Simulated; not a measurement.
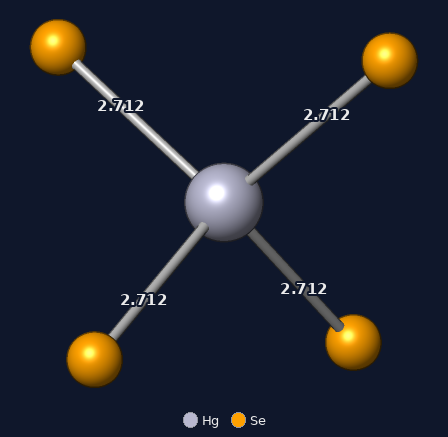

The surroundings of site Hg1 (at 0.000, 0.000, 0.000) in HgSe (F-43m), with bond lengths in Å.

Source of the atomic positions: the end point of a relaxation with DFT, PBE, plane waves, PAW.

```yaml
crystal:
  lattice:
    - [6.26234, 0.00000, 0.00000]
    - [0.00000, 6.26234, 0.00000]
    - [0.00000, 0.00000, 6.26234]
  atoms:
    - { symbol: Hg, position: [0.00000, 0.00000, 0.00000] }
    - { symbol: Se, position: [0.25000, 0.25000, 0.75000] }
    - { symbol: Hg, position: [0.00000, 0.50000, 0.50000] }
    - { symbol: Se, position: [0.25000, 0.75000, 0.25000] }
    - { symbol: Hg, position: [0.50000, 0.00000, 0.50000] }
    - { symbol: Se, position: [0.75000, 0.25000, 0.25000] }
    - { symbol: Hg, position: [0.50000, 0.50000, 0.00000] }
    - { symbol: Se, position: [0.75000, 0.75000, 0.75000] }
```

Bond valence s = exp((R0 − d)/b), R0 fitted to published crystal structures with b = 0.37 Å; R0 in Å: Hg2+–Se 2.397.

Calculate the bond-valence sum of Hg1 from the bonds drawn.

4 × 0.427 = 1.71 v.u., against a formal valence of 2: underbonded (bonds long for this ion) by 0.29.

And over the whole structure?

| site | x, y, z | formal valence | bond-valence sum | difference |
| --- | --- | --- | --- | --- |
| Hg1 | 0.000, 0.000, 0.000 | +2 | 1.71 | -0.29 |
| Se1 | 0.250, 0.250, 0.750 | −2 | 1.71 | -0.29 |

These sums include all anions within 5 Å. The global instability index (root mean square of the differences over all atoms) is 0.29 v.u.: above 0.2, which by the usual rule of thumb marks a strained structure, or a parameter that doesn't suit the bond. Cells relaxed with PBE tend to have slightly long bonds, which would lower such sums; a cell held at other lengths needn't follow.

Cost: the PBE relaxation behind this (2 atoms in its input) took 5.4 s on 2 threads of Intel Xeon 6975P-C (Granite Rapids). Launch command: `dft run input.yaml --threads 2 --pin off --max-ram 2211MiB --backend cpu --events-out ev --progress --plain --runs-dir out`. The host was shared with other jobs. The program was a development build.
